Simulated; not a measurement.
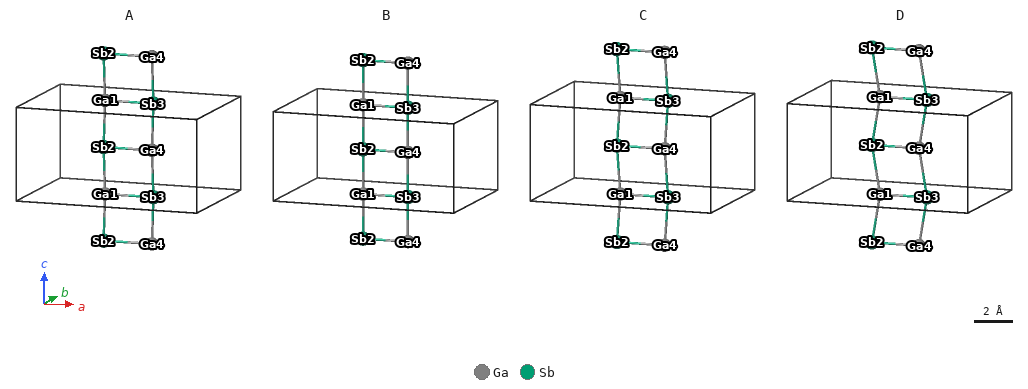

4 geometries from one relaxation of a wire of composition GaSb, in shuffled order. A ball-and-stick model of the cell of the calculation, with the vacuum cut short, seen slightly off an axis.

Case: ladder chain of atoms.

Theory: DFT PBE, scalar-relativistic, plane waves, PAW. Set-up: plane-wave cutoff 420 eV; k-point mesh 1 × 1 × 13; occupations gaussian; smearing width 0.05 eV; collinear spin; cell relaxed at fixed a, b, alpha, beta, gamma; force threshold 0.01 eV/Å; at most 45 steps.

Put them in the order of the run, from the start to the converged end.

B, A, C, D. They are steps 0, 1, 2, 7, at +1.096 eV per cell of the calculation, +0.249 eV per cell of the calculation, +58.8 meV per cell of the calculation relative to the last. The largest moves relative to the structure's centre, 0.28 Å, are those of Sb2 and Sb3. Largest moves by element: Sb 0.28 Å, Ga 0.16 Å. Along the periodic axis the drawn cell goes c 4.843 → 5.286 Å (+9.1 %). Some distances before and after: Ga1–Sb2 2.422 → 2.680 Å, Ga1–Sb3 2.543 → 2.661 Å. Bond angles that change, for instance: Sb2–Ga1–Sb2 180.0° → 160.8°, Ga4–Sb3–Ga4 180.0° → 160.8°, Sb2–Ga1–Sb3 90.0° → 99.6°. The energy falls by 1.096 eV per cell of the calculation in 6 accepted moves (7 points after the start). The largest force component goes from 1.4 to 0.00044 eV/Å. The SCF was repeated once at an unchanged geometry on a basis and grid sized afresh for the cell, which shifted the energy by 2.3 meV per cell of the calculation at most.

Limits of the set-up: the k-point mesh may be coarse for a cell with partly filled bands.

Run time: a run of the PBE cell relaxation behind this (4 atoms in its input) took 58 s of wall time on 2 threads of AMD EPYC 9R45 (Zen 5). The command was `dft run input.yaml --threads 2 --pin off --max-ram 5120MiB --backend cpu --events-out ev --progress --plain --runs-dir out`. The host was shared with other jobs. The program was a development build.
